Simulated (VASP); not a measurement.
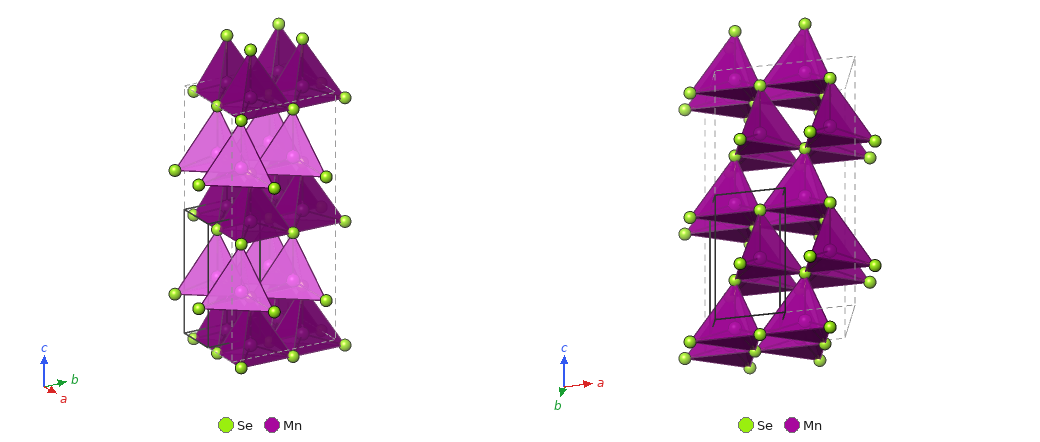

Polyhedra are drawn about Mn (bonds: Mn–Se below 2.9 Å); other atoms are plain spheres. Two views of the same piece.

MnSe (space group P6_3mc, No. 186): an entry of the Crystallography Open Database, as set up for an electronic-structure calculation.

Sharing among the drawn polyhedra:

```
site         polyhedron  corner-sharing neighbours  edge-sharing  face-sharing   bond (Å)
  Mn  MnSe4 tetrahedron                         12             0             0  2.50–2.59
```

They form a three-dimensional framework of corner-sharing tetrahedra.

The PBE single point behind this (4 atoms in its input) took 1.9 min on one MPI rank of Intel Xeon 6975P-C (Granite Rapids). Command: `mpirun -np 1 vasp_std > vasp.out`. The host was shared with other jobs.
